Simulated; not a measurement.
# Single-point calculation, with input and output: Sn₃₂O₃₂F (part 1 of 3)

- system: Sn₃₂O₃₂F (defect cell, 65 atoms in the cell)
- method: DFT PBE, scalar-relativistic, plane waves, PAW, spin-polarised

The structure derives from a Materials Project entry.

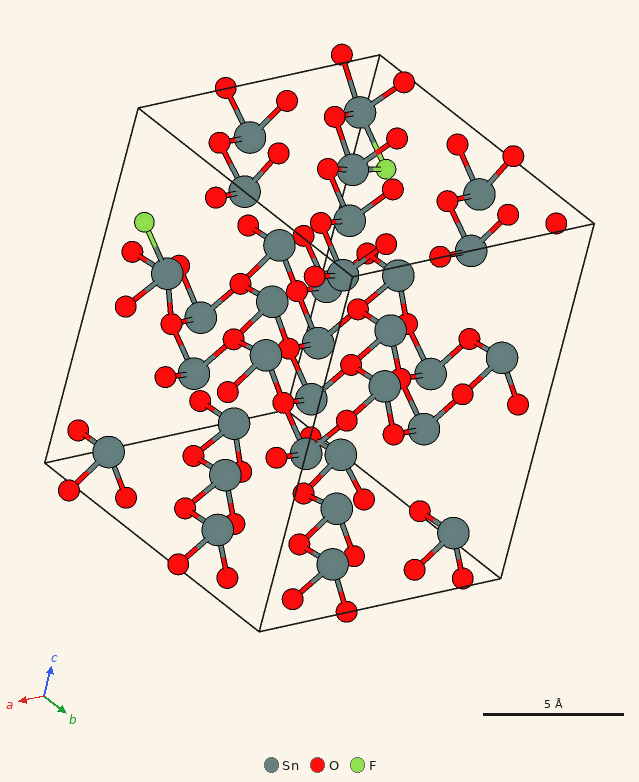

The structure as given in the input (ball-and-stick view of the cell of the calculation, seen at an oblique angle; bonded neighbours outside the cell are drawn too). Near neighbours in the crystal (not all of them lie inside the picture): Sn has 3 O at 2.10 to 2.17 Å; Sn has 1 F at 2.35 to 2.39 Å and 3 O at 2.15 to 2.27 Å; O has 3 Sn at 2.10 to 2.27 Å; F has 3 Sn at 2.35 to 2.39 Å.

Input
```yaml
crystal:
  lattice:
    - [-6.71001, 0.0, -8.44394]
    - [-6.71001, 0.0, 8.44394]
    - [6.71001, 11.348208, 0.0]
  atoms:
    - { symbol: Sn, position: [0.9336195999, 0.1773216043, 0.1052170319] }
    - { symbol: Sn, position: [0.930854665, 0.6842197227, 0.6182748833] }
    - { symbol: Sn, position: [0.4271277713, 0.1874995835, 0.1142367173] }
    - { symbol: Sn, position: [0.9140126495, 0.2052881768, 0.6179976242], spin: 0.2 }
    - { symbol: Sn, position: [0.6803065789, 0.4337538302, 0.6126006307] }
    - { symbol: Sn, position: [0.4237805145, 0.6946879395, 0.6171119127] }
    - { symbol: Sn, position: [0.9433636425, 0.6865852352, 0.1293036128] }
    - { symbol: Sn, position: [0.6776126994, 0.9320987995, 0.1093184654] }
    - { symbol: Sn, position: [0.4351409088, 0.1887480478, 0.6181888527] }
    - { symbol: Sn, position: [0.1715712837, 0.4469702226, 0.6164567694] }
    - { symbol: Sn, position: [0.6902414483, 0.4378410008, 0.1275906894] }
    - { symbol: Sn, position: [0.4282467773, 0.6719545539, 0.1050570391] }
    - { symbol: Sn, position: [0.1901456233, 0.9378567312, 0.1272830214] }
    - { symbol: Sn, position: [0.6710648716, 0.9462933233, 0.6165198473] }
    - { symbol: Sn, position: [0.1826163169, 0.4170263235, 0.0989794514] }
    - { symbol: Sn, position: [0.1818126994, 0.9401291571, 0.620710515] }
    - { symbol: Sn, position: [0.0607532352, 0.0836916865, 0.3955141074] }
    - { symbol: Sn, position: [0.0631791064, 0.5821371494, 0.8931320567], spin: 0.2 }
    - { symbol: Sn, position: [0.5576113192, 0.0661746144, 0.3746099584] }
    - { symbol: Sn, position: [0.0680551539, 0.0418028129, 0.867833557] }
    - { symbol: Sn, position: [0.8116187355, 0.330362309, 0.8931029365] }
    - { symbol: Sn, position: [0.5793511462, 0.5617775219, 0.8864310829] }
    - { symbol: Sn, position: [0.061397873, 0.5750109725, 0.3836889655] }
    - { symbol: Sn, position: [0.8130286364, 0.8360454497, 0.3954978435] }
    - { symbol: Sn, position: [0.5614717605, 0.0759976171, 0.887433885] }
    - { symbol: Sn, position: [0.3271255249, 0.299979458, 0.8678281248], spin: 0.2 }
    - { symbol: Sn, position: [0.8098514408, 0.3183412361, 0.3745418705] }
    - { symbol: Sn, position: [0.5637445116, 0.5814110763, 0.3908091967] }
    - { symbol: Sn, position: [0.3099360944, 0.823706086, 0.3837837989] }
    - { symbol: Sn, position: [0.8254077849, 0.8076067174, 0.8867295008] }
    - { symbol: Sn, position: [0.3109105299, 0.3283936574, 0.3907741149] }
    - { symbol: Sn, position: [0.3119164638, 0.8265704347, 0.8874756954] }
    - { symbol: O, position: [0.0355484985, 0.4100406771, 0.4423443646] }
    - { symbol: O, position: [0.0481504417, 0.8953822963, 0.9580894185] }
    - { symbol: O, position: [0.5348640824, 0.4178299631, 0.4511176452] }
    - { symbol: O, position: [0.0326958505, 0.4199265391, 0.9520707757], spin: 0.2 }
    - { symbol: O, position: [0.8056279999, 0.651488931, 0.9569846352] }
    - { symbol: O, position: [0.5352758358, 0.9089696114, 0.9437322961] }
    - { symbol: O, position: [0.0377182269, 0.9227334783, 0.4591936001] }
    - { symbol: O, position: [0.7789335243, 0.1540457098, 0.4315713291] }
    - { symbol: O, position: [0.5634202311, 0.4106854106, 0.9582925378] }
    - { symbol: O, position: [0.2866942696, 0.6621980209, 0.9456531489] }
    - { symbol: O, position: [0.7889897083, 0.6749362185, 0.4589501061] }
    - { symbol: O, position: [0.5335636111, 0.9083957956, 0.4425304914] }
    - { symbol: O, position: [0.285202777, 0.171178666, 0.4587745591] }
    - { symbol: O, position: [0.7840547818, 0.1595664019, 0.9458028181] }
    - { symbol: O, position: [0.2856615873, 0.6599427269, 0.444218117] }
    - { symbol: O, position: [0.2931522802, 0.1466511448, 0.9391573738] }
    - { symbol: O, position: [0.8390368729, 0.9547944851, 0.0462867998] }
    - { symbol: O, position: [0.8346637501, 0.4583857764, 0.541625384] }
    - { symbol: O, position: [0.3488450232, 0.9649181304, 0.0605444436] }
    - { symbol: O, position: [0.8359610581, 0.9794004948, 0.5603964056] }
    - { symbol: O, position: [0.584528298, 0.2085428884, 0.5416432338] }
    - { symbol: O, position: [0.3374069713, 0.470961174, 0.5576434045] }
    - { symbol: O, position: [0.8565595317, 0.4622862345, 0.0705885078] }
    - { symbol: O, position: [0.5918460561, 0.7075275108, 0.0461149485] }
    - { symbol: O, position: [0.339854142, 0.9640591731, 0.5531756814] }
    - { symbol: O, position: [0.0821555521, 0.2259330916, 0.560317355] }
    - { symbol: O, position: [0.5959392405, 0.2122694256, 0.0603835897] }
    - { symbol: O, position: [0.3341367784, 0.4455358602, 0.0263954155] }
    - { symbol: O, position: [0.1090461351, 0.7145818357, 0.0706793259] }
    - { symbol: O, position: [0.5881473023, 0.7216838134, 0.5577729971] }
    - { symbol: O, position: [0.0815480088, 0.1931292688, 0.0267670663] }
    - { symbol: O, position: [0.0902925106, 0.7144380576, 0.5529596952] }
    - { symbol: F, position: [0.0810852929, 0.2114446089, 0.790762837], spin: 0.2 }
magnetization:
  spin_polarized: true
basis:
  ecutwfc: 420
  fft_grid_basis: typed
kpoints:
  mp_grid: { grid: [1, 1, 1] }
hamiltonian:
  xc: pbe
  pseudopotentials: { kind: paw }
scf:
  occupations: { method: gaussian, width: 0.05 }
output:
  forces: true
  stress: false
  eigenvalues: true
  bader: true
  write_density: true
  volumetric_format: npy
  populations: true
```

Launched with:
```bash
dft run input.yaml --threads 8 --pin off --max-ram 16384MiB --backend cpu --events-out ev --progress --plain --runs-dir out
```

Log
```
Engine: dft, x86_64-unknown-linux-gnu
Pseudopotentials: kind: paw
Pseudopotential: Sn, paw, valence charge 14, recommended cutoff 420 eV (normal), Sn.paw
Pseudopotential: O, paw, valence charge 6, recommended cutoff 420 eV (normal), O.paw
Pseudopotential: F, paw, valence charge 7, recommended cutoff 420 eV (normal), F.paw
Functional definition: PBE
  parameter kappa = 0.804
  parameter beta = 0.06672455060314922
  exchange = pbe_x(kappa = kappa, mu = beta*pi^2/3)
  correlation = pbe_c(beta = beta)
Crystal: 65 atoms, lattice volume = 1285.954 Å³
Basis set: ecut = 420 eV, 25067 PW (Γ), exchange–correlation on 150×150×180 points (8 copies of the dense FFT grid, shifted against one another)
Bands: 389, of which v1, the nominal top of the filled ones, is band 324 counted from 1 (323 counted from 0)
Symmetry: 1 space group operations
Space group: P1 (ITA 1), of the structure as read, at distance tolerance 1.1e-4 Å
Magnetic group: BNS 1.1 (UNI 1), of the structure as read, at distance tolerance 1.1e-4 Å
k-points: 1
Non-local potential: Sn, projectors of the file, l = 0: 2, l = 1: 2, l = 2: 2, l = 3: 2
Non-local potential: O, projectors of the file, l = 0: 2, l = 1: 2, l = 2: 1
Non-local potential: F, projectors of the file, l = 0: 2, l = 1: 2, l = 2: 1
PAW form: soft (Blöchl's): semilocal exchange-correlation on the pseudo side does not see the compensation charge
PAW one-centre angular grid: Sn, 590 points (default); XC on 64 Gauss nodes
PAW one-centre angular grid: O, 110 points (default); XC on 64 Gauss nodes
PAW one-centre angular grid: F, 110 points (default); XC on 64 Gauss nodes
Initial density: superposition of atomic densities (chi_scale 0.1, normalization cell, long waves kept (reshape's long-wave potential 0.70 eV rms))
Starting moments: Σ|m| = 1 μB on 5 of 65 sites
Initial wavefunctions: pseudopotential atomic-orbital guess
Functional: x = pbe(κ = 0.804, μ = 0.2195149727645171), c = pbe(β = 0.06672455060314922)
SCF iter   1: F=—  HF=-211766.586518 eV  |F-HF|=—  |Δ(HF+E_count)|=         —  Δρ=6.52e-2 (↑6.52e-2 ↓6.19e-2)  dr2=4.01e2  dr2_m=1.42e-1  M=0.185 μB ∫|m|=0.255 μB  β_m=0.30  ethr=3.10e-3  ⟨swp⟩=6.0  Hψ=2949  notcnv=0
preconditioner: auto → Resta (q_TF=auto, 2.433 Å⁻¹)  ε∞=3.1  [insulator: Δε(μ)=0.063 eV  Ē_g=18.079 eV  σ=0.050 eV  W_gap=0.54  n_scr=318 (ndim 8)  ℏωp=26.3 eV  f_vac=0.001  D(μ)=49.12/eV (n_scr^D=390)  ε∞_Penn≈3.1]
spin=Collinear: Resta preconditioning applied to the charge; magnetization (m = ρ↑ − ρ↓) channel mixes plain (no charge-response kernel on spin).
SCF iter   2: F=—  HF=-211751.301176 eV  |F-HF|=—  |Δ(HF+E_count)|=    1.53e1  Δρ=3.36e-2 (↑3.09e-2 ↓3.36e-2)  dr2=4.55e1  dr2_m=7.76e-2  M=0.061 μB ∫|m|=0.124 μB  β_m=0.30  ethr=3.10e-3  ⟨swp⟩=4.0  Hψ=1852  notcnv=0  defer=112
preconditioner: auto → Kerker (q_TF=auto, 2.433 Å⁻¹)  [metal: Δε(μ)=0.005 eV  Ē_g=18.033 eV  σ=0.050 eV  W_gap=0.06  n_scr=318 (ndim 8)  ℏωp=26.3 eV  f_vac=0.002  D(μ)=22.50/eV (n_scr^D=112)]
spin=Collinear: Kerker preconditioning applied to the charge; magnetization (m = ρ↑ − ρ↓) channel mixes plain (no charge-response kernel on spin).
SCF iter   3: F=—  HF=-211743.337449 eV  |F-HF|=—  |Δ(HF+E_count)|=    7.96e0  Δρ=2.03e-2 (↑1.86e-2 ↓2.03e-2)  dr2=2.05e1  dr2_m=3.84e-2  M=0.070 μB ∫|m|=0.116 μB  β_m=0.30  ethr=3.10e-3  ⟨swp⟩=3.0  Hψ=1826  notcnv=0  defer=118
SCF iter   4: F=—  HF=-211740.954458 eV  |F-HF|=—  |Δ(HF+E_count)|=    2.38e0  Δρ=1.99e-2 (↑1.99e-2 ↓1.99e-2)  dr2=1.81e1  dr2_m=1.77e-2  M=0.293 μB ∫|m|=0.325 μB  β_m=0.30  ethr=3.10e-3  ⟨swp⟩=4.0  Hψ=1627  notcnv=0  defer=118
SCF iter   5: F=—  HF=-211738.527056 eV  |F-HF|=—  |Δ(HF+E_count)|=    2.43e0  Δρ=6.15e-3 (↑4.94e-3 ↓6.15e-3)  dr2=2.71e0  dr2_m=1.33e-2  M=0.085 μB ∫|m|=0.119 μB  β_m=0.30  ethr=2.80e-3  ⟨swp⟩=3.0  Hψ=1578  notcnv=0  defer=118
SCF iter   6: F=—  HF=-211738.123247 eV  |F-HF|=—  |Δ(HF+E_count)|=   4.04e-1  Δρ=3.75e-3 (↑3.06e-3 ↓3.75e-3)  dr2=1.00e0  dr2_m=6.97e-3  M=0.081 μB ∫|m|=0.110 μB  β_m=0.30  ethr=4.19e-4  ⟨swp⟩=2.0  Hψ=1556  notcnv=0  defer=118
SCF iter   7: F=—  HF=-211738.000101 eV  |F-HF|=—  |Δ(HF+E_count)|=   1.23e-1  Δρ=1.96e-3 (↑1.46e-3 ↓1.96e-3)  dr2=2.02e-1  dr2_m=3.65e-3  M=0.080 μB ∫|m|=0.105 μB  β_m=0.30  ethr=1.55e-4  ⟨swp⟩=4.0  Hψ=1334  notcnv=0  defer=118
Mixer restart at iter 7: flushing history
spin-set hold released at iteration 7 (site moments contracting): the magnetisation degrees of freedom join the quasi-Newton model from the next iteration; the mixer history was flushed
SCF iter   8: F=—  HF=-211737.983161 eV  |F-HF|=—  |Δ(HF+E_count)|=   1.69e-2  Δρ=1.09e-3 (↑8.81e-4 ↓1.09e-3)  dr2=1.12e-1  dr2_m=2.01e-3  M=0.074 μB ∫|m|=0.096 μB  β_m=0.49  ethr=3.12e-5  ⟨swp⟩=2.0  Hψ=1542  notcnv=0  defer=118
SCF iter   9: F=—  HF=-211737.980361 eV  |F-HF|=—  |Δ(HF+E_count)|=   2.80e-3  Δρ=5.11e-4 (↑4.93e-4 ↓5.11e-4)  dr2=5.54e-2  dr2_m=2.82e-4  M=0.057 μB ∫|m|=0.073 μB  β_m=0.70  ethr=1.72e-5  ⟨swp⟩=2.0  Hψ=1307  notcnv=0  defer=118
SCF iter  10: F=—  HF=-211737.977757 eV  |F-HF|=—  |Δ(HF+E_count)|=   2.60e-3  Δρ=2.18e-4 (↑2.13e-4 ↓2.18e-4)  dr2=1.23e-2  dr2_m=6.46e-5  M=0.027 μB ∫|m|=0.036 μB  β_m=0.82  ethr=8.56e-6  ⟨swp⟩=2.0  Hψ=1085  notcnv=0  defer=118
SCF iter  11: F=—  HF=-211737.976384 eV  |F-HF|=—  |Δ(HF+E_count)|=   1.37e-3  Δρ=1.95e-4 (↑1.90e-4 ↓1.95e-4)  dr2=3.81e-3  dr2_m=1.61e-5  M=0.013 μB ∫|m|=0.018 μB  β_m=0.78  ethr=1.90e-6  ⟨swp⟩=2.0  Hψ=948  notcnv=0  defer=118
SCF iter  12: F=—  HF=-211737.976038 eV  |F-HF|=—  |Δ(HF+E_count)|=   3.46e-4  Δρ=1.07e-4 (↑1.07e-4 ↓1.03e-4)  dr2=1.42e-3  dr2_m=2.66e-6  M=0.007 μB ∫|m|=0.010 μB  β_m=0.73  ethr=5.89e-7  ⟨swp⟩=2.0  Hψ=1308  notcnv=0  defer=118
SCF iter  13: F=—  HF=-211737.975950 eV  |F-HF|=—  |Δ(HF+E_count)|=   8.82e-5  Δρ=3.44e-5 (↑3.44e-5 ↓3.35e-5)  dr2=5.76e-4  dr2_m=5.75e-7  M=0.004 μB ∫|m|=0.005 μB  β_m=0.86  ethr=2.20e-7  ⟨swp⟩=2.0  Hψ=1308  notcnv=0  defer=118
SCF iter  14: F=—  HF=-211737.975886 eV  |F-HF|=—  |Δ(HF+E_count)|=   6.35e-5  Δρ=3.96e-5 (↑3.96e-5 ↓3.78e-5)  dr2=1.63e-4  dr2_m=2.16e-7  M=0.001 μB ∫|m|=0.001 μB  β_m=0.80  ethr=8.90e-8  ⟨swp⟩=2.0  Hψ=862  notcnv=0  defer=118
SCF iter  15: F=—  HF=-211737.975857 eV  |F-HF|=—  |Δ(HF+E_count)|=   2.96e-5  Δρ=2.28e-5 (↑2.20e-5 ↓2.28e-5)  dr2=6.19e-5  dr2_m=1.71e-7  M=-0.000 μB ∫|m|=0.001 μB  β_m=0.79  ethr=2.52e-8  ⟨swp⟩=2.0  Hψ=970  notcnv=0  defer=118
SCF iter  16: F=—  HF=-211737.976584 eV  |F-HF|=—  |Δ(HF+E_count)|=   7.27e-4  Δρ=1.25e-5 (↑1.25e-5 ↓1.18e-5)  dr2=1.25e-5  dr2_m=3.25e-8  M=-0.001 μB ∫|m|=0.001 μB  β_m=0.82  ethr=9.57e-9  ⟨swp⟩=2.0  Hψ=1426  notcnv=0  defer=118
SCF iter  17: F=—  HF=-211737.976584 eV  |F-HF|=—  |Δ(HF+E_count)|=   1.36e-7  Δρ=5.80e-6 (↑5.80e-6 ↓5.78e-6)  dr2=3.85e-6  dr2_m=3.68e-9  M=-0.001 μB ∫|m|=0.001 μB  β_m=0.82  ethr=1.94e-9  ⟨swp⟩=2.0  Hψ=1308  notcnv=0  defer=118
SCF iter  18: F=—  HF=-211737.976584 eV  |F-HF|=—  |Δ(HF+E_count)|=   2.16e-7  Δρ=3.11e-6 (↑3.11e-6 ↓3.06e-6)  dr2=1.39e-6  dr2_m=2.69e-9  M=-0.000 μB ∫|m|=0.001 μB  β_m=0.88  ethr=5.95e-10  ⟨swp⟩=2.0  Hψ=1308  notcnv=0  defer=118
SCF iter  19: F=—  HF=-211737.976584 eV  |F-HF|=—  |Δ(HF+E_count)|=   6.33e-8  Δρ=3.02e-6 (↑2.93e-6 ↓3.02e-6)  dr2=6.73e-7  dr2_m=7.00e-10  M=-0.000 μB ∫|m|=0.000 μB  β_m=0.74  ethr=2.15e-10  ⟨swp⟩=2.0  Hψ=1308  notcnv=0  defer=118
SCF iter  20: F=—  HF=-211737.976584 eV  |F-HF|=—  |Δ(HF+E_count)|=   1.00e-7  Δρ=8.80e-7 (↑8.73e-7 ↓8.80e-7)  dr2=1.99e-7  dr2_m=2.97e-10  M=-0.000 μB ∫|m|=0.000 μB  β_m=0.87  ethr=1.04e-10  ⟨swp⟩=2.0  Hψ=1308  notcnv=0  defer=118
SCF iter  21: F=-211737.976584 eV  HF=-211737.976584 eV  |F-HF|=7.04e-8  |Δ(HF+E_count)|=   5.41e-9  Δρ=6.65e-7 (↑6.65e-7 ↓6.43e-7)  dr2=8.21e-8  dr2_m=5.75e-11  M=-0.000 μB ∫|m|=0.000 μB  ethr=1.55e-11  ⟨swp⟩=12.0  Hψ=3686  notcnv=0
SCF 1 converged in 21 iterations: F = -211737.976584 eV  dr2 = 8.21e-8
  greatest PAW one-centre occupation: 0.994 electrons in one spin orbital (limit 2), on the Sn atom at site 25 (counted from 0), in its partial waves of l = 2
```

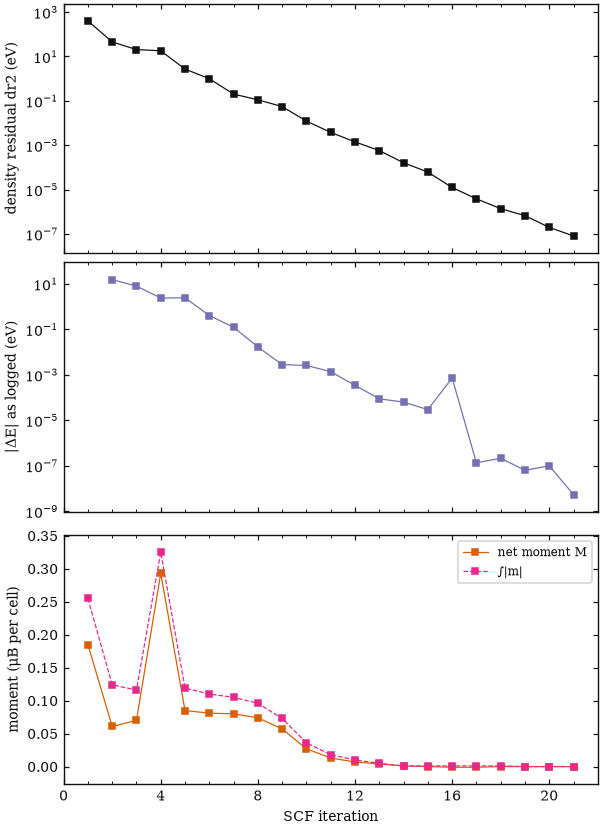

Convergence of the self-consistent field: density residual dr2, size of the energy change and magnetic moment against the SCF iteration. The residual falls at every step. The net moment goes from 0.2 to 0.0 μB per cell, and ∫|m| falls to zero.

```
WARN: the starting moments were not kept: the SCF closed with an absolute magnetisation of 1.3e-4 μB, where they sum to 1 μB in size (5 sites). That is at most 0.1 of that sum. Measured as dr2_m measures the in/out step, that magnetisation stands 3.6e-10 eV from none, at or under the dr2_threshold of 1.0e-7 eV: it is no larger than a step whose dr2_m would equal this threshold. The system may hold no moment; this SCF shows only that its start led to no more than that. To try another start: raise the starting moments (crystal.atoms[].spin, magnetization.per_species, magnetization.initial_magnetization, or on a non-collinear deck that types none of these the spinor_matrix: blocks that start its atoms; where the total moment is fixed, keep their sum and leave initial_magnetization as it is; typed ones take the place of any that the run laid by itself, positive ones on a crystal's lanthanoids without a Hubbard term where scf.initial_density.shell_occupations: [] is typed) or, if the notice of its spin-set hold's release reads "site moments contracting" or "site moments show no strong build", lengthen the hold (scf.mixing.spin_hold: { on: { confirm: 4 } }). Each may lead to a state that holds a moment. A second SCF, from the converged charge density, with the starting moments and any scf.initial_density.shell_occupations laid on it anew, would have followed, and was not run: the deck does not ask for one (magnetization.retry_lost_moments is false, the default). To let it run, set magnetization.retry_lost_moments: true and run the deck again, where that key's refused combinations let it; where memory then withholds it, that run's warning says so.
SCF converged after 21 iterations
Magnetization: -0.0001 μB (323.4999 up, 323.5001 down)
Absolute magnetization: 0.0001 μB (∫|ρ↑−ρ↓|, with the PAW one-centre terms)
Spin contamination: 0.0000 ħ² per cell (⟨S²⟩ above its minimum at these occupations)
```

Cost: the run behind this (65 atoms in its input) took 1.9 min of wall time on 8 threads of AMD EPYC 7R43 (Zen 3), with a peak memory of 3 GiB. The host was shared, and the program was a development build.
